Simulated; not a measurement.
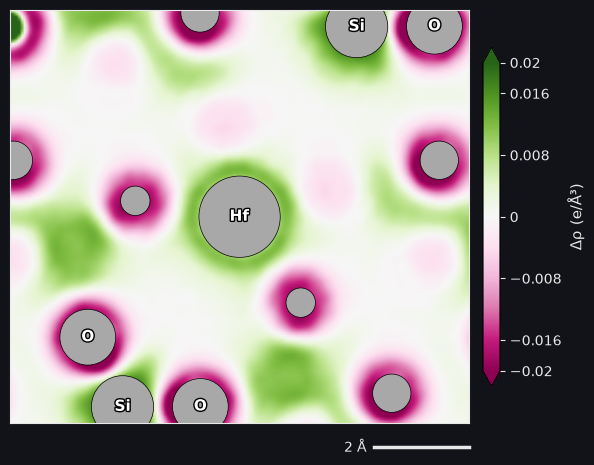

HfSiO4. Difference of the valence pseudo-densities of two functionals at the same geometry, on the (111) plane of the calculation cell: PBE less r2SCAN.

Both computed with an electronic-structure code (plane waves, PAW), on the same k-point mesh. Grey discs cover the atomic cores.

```
Hf Si O
1.0
    -3.32275    3.32275    3.00722
     3.32275   -3.32275    3.00722
     3.32275    3.32275   -3.00722
Hf Si O
2 2 8
Direct
  0.75000 0.25000 0.50000
  0.00000 0.00000 0.00000
  0.25000 0.75000 0.50000
  0.50000 0.50000 0.00000
  0.13474 0.31893 0.81581
  0.06893 0.75313 0.68419
  0.50313 0.31893 0.18419
  0.06893 0.38474 0.31581
  0.61526 0.93107 0.68419
  0.68107 0.86526 0.18419
  0.24687 0.93107 0.31581
  0.68107 0.49687 0.81581
```

### What does the difference map show?

Against r2SCAN, PBE gives more density around Hf (+0.008 e/Å³ on average at 1.2 Å from the nucleus), less density around O (−0.013 e/Å³ on average at 0.7 Å from the nucleus) and a change of −0.012 e/Å³ at the midpoint of Si–O.

Wall-clock times with 12 atoms in the input: PBE single point, 53 s; r2SCAN single point, 89 s. They ran on 2 threads of Arm Neoverse V1. Each time covers all that its run computed. The hosts were shared with other jobs. The program was a development build.
